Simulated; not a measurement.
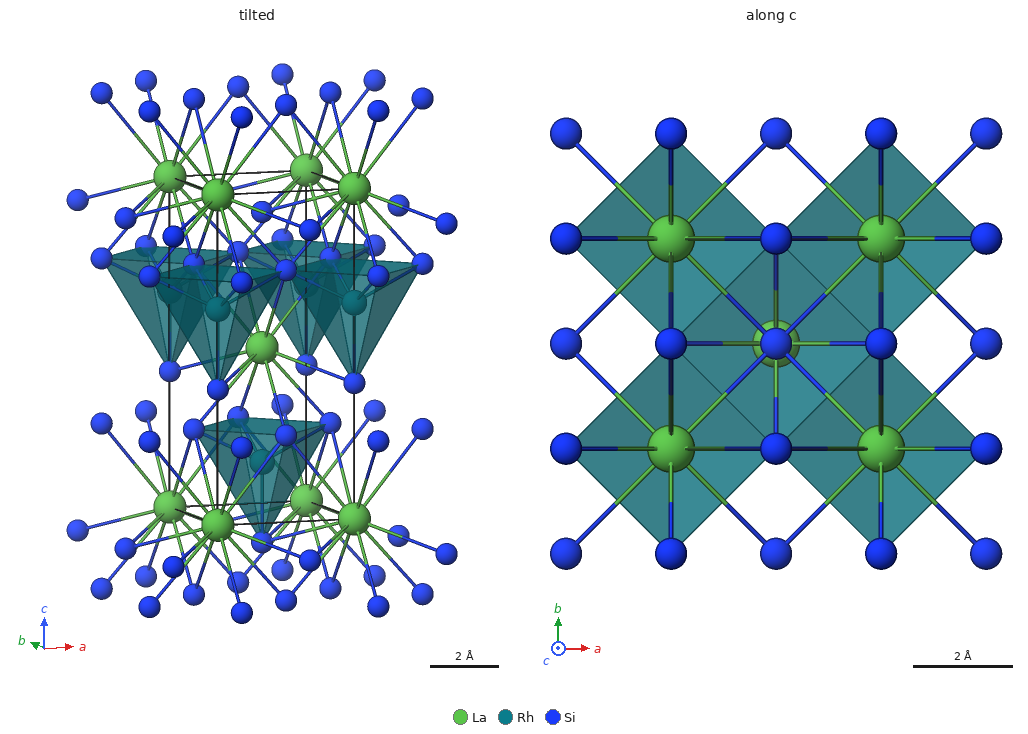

Drawn in the polyhedral manner and seen slightly off an axis and along the c axis. The lines enclose the conventional unit cell; boundary atoms appear with their images. Some atoms of the next cells are drawn as well. Cell: a = 4.29 Å, b = 4.29 Å, c = 9.88 Å, α = 90.00°, β = 90.00°, γ = 90.00°.

Starting structure: a structure listed in the Materials Project. Earlier steps of the study, as a rule a relaxation of our own, may have changed the cell and positions, so they can lie some per cent off the listed ones. A calculation with the program used it as input.

Q: Characterise what is shown.

A: Chemical formula LaSi3Rh. Symmetry: I4mm (No. 107), body-centred tetragonal lattice. The cell comprises 2 formula units: 2 La, 6 Si, 2 Rh.

Theory: DFT PBE, scalar-relativistic, plane waves, PAW. Numerical settings: 420 eV cutoff, k-points about 0.21 Å⁻¹ apart, Gaussian smearing of 0.05 eV, no spin polarisation.

Q: Is it conducting or gapped at this level?

A: No gap: in this calculation bands cross the Fermi level.

Q: What does a Bader analysis give?

A: La +1.46 e; Si -0.36 to +0.11 e; Rh -1.32 e.

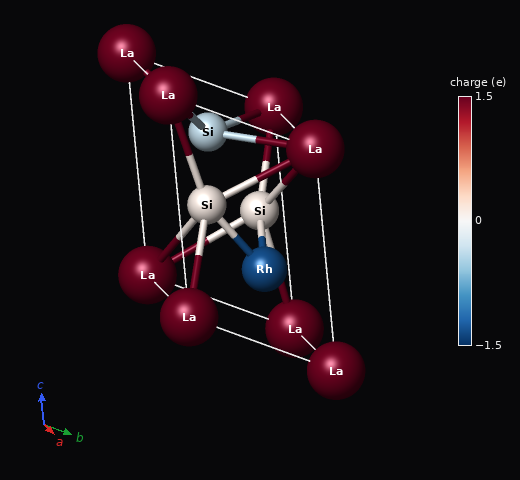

The atoms coloured by those charges. The run's cell of 5 atoms is drawn in a reduced setting, so axes and origin can differ from the first picture.

Q: Is the structure in equilibrium?

A: Yes. All forces vanish to within 0.01 eV/Å. The pressure is 0.0 GPa, close to zero.

Cost: the PBE single point behind this (5 atoms in its input) needed 50 s on 4 threads of Arm Neoverse V2, with a peak memory of 0.87 GiB. Command: `dft run input.yaml --threads 4 --pin off --max-ram 7168MiB --backend cpu --events-out ev --progress --plain --runs-dir out`. The host was shared with other jobs. The program was a development build.
